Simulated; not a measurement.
## A series of single points on Sb2Au

System: Sb2Au (Fm-3m, 3 atoms in the cell).
Method: DFT LDA, scalar-relativistic, plane waves, PAW, no spin polarisation.

The 5 runs differ only in the geometry, by an even scaling of the cell at fixed fractional positions. The structure derives from an entry of the Crystallography Open Database.

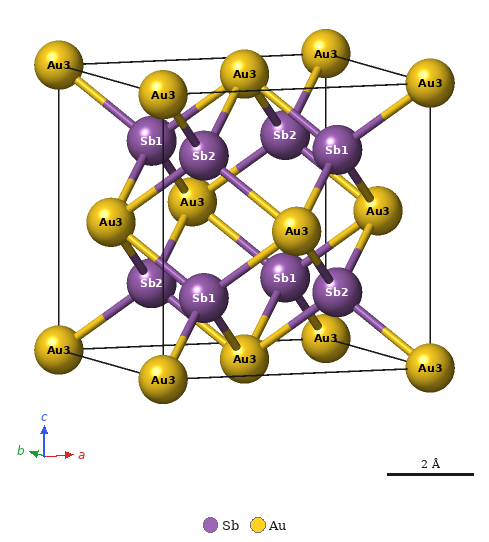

Figure 1. The structure of run 3 (ball-and-stick view of the cell 4 times as large as that of the calculation, set on its symmetry axes, seen slightly off an axis; atoms are numbered from 1 in the order of the input). An atom can appear more than once, as a periodic image.

**Input of run 3**
```yaml
crystal:
  lattice:
    - [0.0, 3.339402189, 3.339402189]
    - [3.339402189, 0.0, 3.339402189]
    - [3.339402189, 3.339402189, 0.0]
  atoms:
    - { symbol: Sb, position: [0.25, 0.25, 0.25] }
    - { symbol: Sb, position: [0.75, 0.75, 0.75] }
    - { symbol: Au, position: [0.0, 0.0, 0.0] }
basis:
  ecutwfc: 420
kpoints:
  mp_grid: { grid: [12, 12, 12] }
hamiltonian:
  xc: lda
scf:
  occupations: { method: fermi_dirac, width: 0.15 }
output:
  eigenvalues: true
phonons:
  method: dfpt
  eigenvectors: true
```

Command:
```bash
dft run input.yaml --threads 1 --pin off --max-ram 3072MiB --backend cpu --events-out ev --progress --plain --runs-dir out
```

Run 4 differs from it as follows:
```diff
-    - [0.0, 3.339402189, 3.339402189]
-    - [3.339402189, 0.0, 3.339402189]
-    - [3.339402189, 3.339402189, 0.0]
+    - [0.0, 3.3619664018, 3.3619664018]
+    - [3.3619664018, 0.0, 3.3619664018]
+    - [3.3619664018, 3.3619664018, 0.0]
```

**Results, with one run withheld**

| run | volume per atom (Å³) | free energy per atom, from the lowest run given (meV) |
| --- | --- | --- |
| 1 | 23.890 | 22.85 |
| 2 | 24.795 | 0.61 |
| 3 | 24.826 | 0.22 |
| 4 | 25.333 | ? |
| 5 | 25.840 | 0.00 |

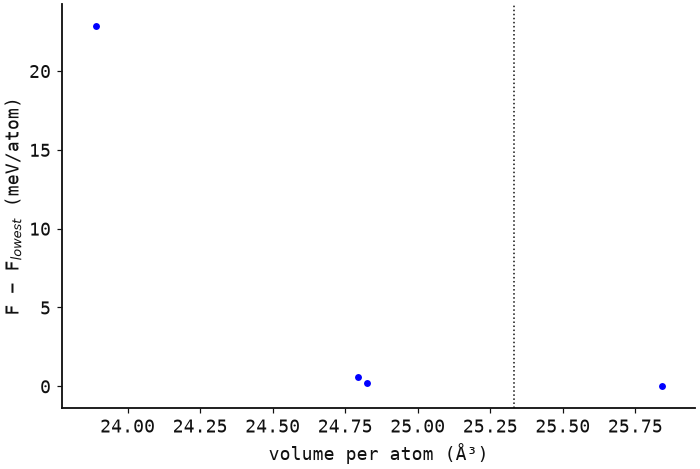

Figure 2. Free energy per atom of the runs given; the dotted line marks run 4.

Fit the runs given and predict run 4.

A quadratic polynomial in V^(−2/3) (the Birch–Murnaghan form), fitted to the 4 runs given, misses them by under 0.01 meV per atom. With x = V^(−2/3) − 0.11752 Å⁻², it reads F = 0.27541 + 3805 x + 1.1957e+06 x² (meV per atom). At run 4 it gives −2.75 meV per atom, and the run itself gives −2.70. The fit has its minimum at 25.335 Å³ per atom, where V d²F/dV² gives 90.3 GPa: the bulk modulus at this level, since symmetry fixes the shape and the positions.

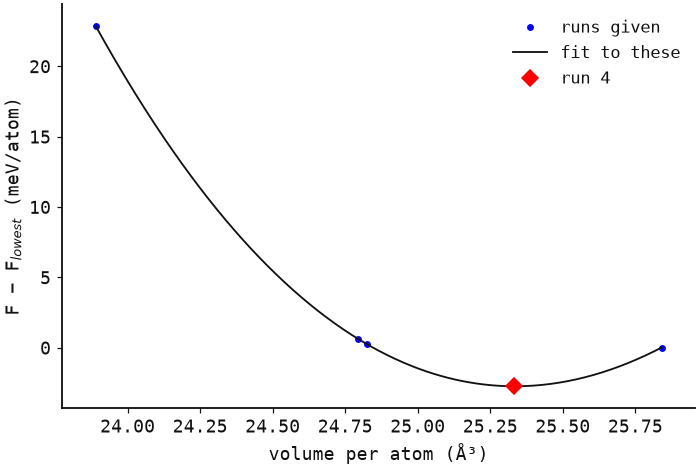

Figure 3. The fit and the withheld run.

**Output, shortened to warnings, some set-up lines, iterations and results (run 4)**
```
Basis set: ecut = 420 eV, 1459 PW (Γ), exchange–correlation on 64×64×64 points (8 copies of the dense FFT grid, shifted against one another)
Symmetry: 48 space group operations
k-points: 163 of 1728 (irreducible under 8 space group operations, time reversal used)
Initial density: superposition of atomic densities (neutral atoms: chi_scale 0, normalization atom), corrected by the library's trained network
[...]
SCF iter   1: F=—  HF=-25536.442643 eV  |F-HF|=—  |Δ(HF+E_count)|=         —  Δρ=7.94e-3  dr2=3.60e-2  ethr=1.77e-3  ⟨swp⟩=7.0  Hψ=22011  notcnv=0
SCF iter   2: F=—  HF=-25536.434818 eV  |F-HF|=—  |Δ(HF+E_count)|=   7.83e-3  Δρ=2.86e-3  dr2=5.66e-3  ethr=7.36e-5  ⟨swp⟩=2.9  Hψ=10383  notcnv=0
SCF iter   3: F=—  HF=-25536.432901 eV  |F-HF|=—  |Δ(HF+E_count)|=   1.92e-3  Δρ=9.13e-4  dr2=4.82e-4  ethr=1.16e-5  ⟨swp⟩=2.0  Hψ=8893  notcnv=0
SCF iter   4: F=—  HF=-25536.432725 eV  |F-HF|=—  |Δ(HF+E_count)|=   1.76e-4  Δρ=1.31e-4  dr2=8.60e-6  ethr=9.85e-7  ⟨swp⟩=2.0  Hψ=8625  notcnv=0
SCF iter   5: F=—  HF=-25536.432728 eV  |F-HF|=—  |Δ(HF+E_count)|=   2.74e-6  Δρ=2.40e-5  dr2=4.41e-7  ethr=1.75e-8  ⟨swp⟩=2.0  Hψ=8999  notcnv=0
SCF iter   6: F=—  HF=-25536.432730 eV  |F-HF|=—  |Δ(HF+E_count)|=   1.64e-6  Δρ=3.02e-6  dr2=3.32e-9  ethr=9.01e-10  ⟨swp⟩=3.0  Hψ=9899  notcnv=0
SCF iter   7: F=—  HF=-25536.432730 eV  |F-HF|=—  |Δ(HF+E_count)|=  7.89e-10  Δρ=2.76e-7  dr2=2.22e-11  ethr=6.78e-12  ⟨swp⟩=2.0  Hψ=8950  notcnv=0
SCF iter   8: F=-25536.432730 eV  HF=-25536.432730 eV  |F-HF|=1.09e-11  |Δ(HF+E_count)|=    0.00e0  Δρ=2.88e-8  dr2=5.70e-13  ethr=1.00e-12  ⟨swp⟩=5.7  Hψ=20155  notcnv=0
SCF 1 converged in 8 iterations: F = -25536.432730 eV  dr2 = 5.70e-13
DFPT response loops at Γ: preconditioner auto → Kerker (q_TF=auto, 2.536 Å⁻¹) (partly filled bands, converged f_vac=0.047); β = 1.00, the filter's whole step (`scf.mixing.beta` (0.50) is not read by the response loops under this deck's `scf.mixing.preconditioner`; to damp them name `kerker` or …
SCF converged after 8 iterations
Free energy (F): -25536.432730 eV
Harris-Foulkes:  -25536.432730 eV  (|F-HF|=1.09e-11)
Internal energy: -25536.347455 eV  (E = F + TS)
E sigma→0 (E₀):  -25536.390093 eV
Entropy (-TS):   -0.085274 eV (-28.425 meV/atom)
Fermi energy:    12.734799 eV
--- Per-component energies (eV) ---
  E_band       = -641.474062
  E_kinetic    = 1022.361017
  E_local      = -5565.880672  (includes V_loc(G=0)·N_el)
  E_nonlocal   = 810.999088
  E_hartree    = 2457.739154
  E_xc         = -503.964231
  E_vxc        = -471.530604  (∫ρ·V_xc dr)
  E_paw        = -18273.756818  (= ΣΔE_a)
  E_vpaw       = -1352.902487  (= ΣTr[D̂ρ^β])
  E_aug_tail   = 0.001275  (compensation charges beyond the density's cutoff)
  E_ewald      = -5485.486634
  E_core_change = 1.640365  (= ΣΔE_core)
  E_smearing   = -0.085274  (= −TS)
  E_closure    = 0.000000  (closes the sum)
  Σ components = -25536.432730   (vs F -25536.432730, Δ=0.00e0)
--- Phonons (Γ-DFPT): 2 representative perturbations + reference, on 163 of 1728 k-points (Σ response iterations 6) ---
  k mesh reduced under 8 symmetry operations, with k and −k counted as one. Each operation leaves every solved displacement unchanged or reverses it
  ASR residual: 3.314e-4 → 0.000e0 eV/Å²; symmetrization residual: 3.918e-5 eV/Å²
  ASR residual per site (eV/Å²): 9.04e-6 9.04e-6 3.31e-4
  Γ frequencies (cm⁻¹): 0.00 0.00 0.00 87.30 87.30 87.30 107.14 107.14 107.14
  non-analytic LO–TO correction: not included (Born effective charges unavailable; polar crystals: no LO–TO splitting at Γ)
```

Notes: Results for this metal are sensitive to the k-point mesh. Spin–orbit coupling is left out, which matters for Au.

Cost: 5 timed runs behind this (LDA phonon) needed 1.9 to 3.2 min of wall time each (median 1.9 min), on one thread of Arm Neoverse N1 or Arm Neoverse V1. The hosts were shared with other jobs. The program was a development build.
